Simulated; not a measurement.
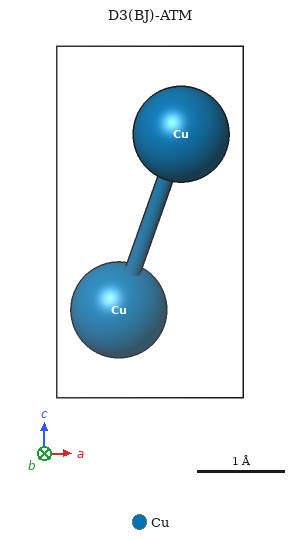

A crystal of Cu (set up in P6_3/mmc), relaxed (cell and atoms) with several dispersion corrections. The picture shows the result with D3(BJ)-ATM. A ball-and-stick model of the cell of the calculation, seen along the b axis.

Computed with an electronic-structure code: PBEsol, built-in PAW. Settings: plane-wave cutoff 420 eV; k-point mesh 12 × 12 × 7; occupations fermi-dirac; smearing width 0.05 eV; no spin polarisation; cell and atoms relaxed; force threshold 0.01 eV/Å.

```
dispersion correction  volume (Å³/atom)  a (Å)  c (Å)
                 none                 ?      ?      ?
           D3(BJ)-ATM            10.968  2.496  4.065
               D3(BJ)            10.826  2.485  4.048
                   D4            11.054  2.503  4.076
```

### Fill in the missing row.

With none the volume is the largest of the series, above D4 (11.054). The calculation gives 11.334 Å³/atom (a = 2.524 Å, c = 4.108 Å). In order of volume: D3(BJ) < D3(BJ)-ATM < D4 < none; the spread is 4.7 %.

Whether another phase lies lower wasn't checked.

Run times: 4 timed runs behind this (inputs of 2 atoms) took 1.9 to 3.2 s of wall time each, on 2 threads of AMD EPYC 9R45 (Zen 5). For example: PBEsol cell relaxation, 1.9 s; PBEsol+D4 cell relaxation, 3.1 s. The times give a sense of scale, and aren't a controlled comparison. The hosts were shared, so the times are rough. The program was a development build.
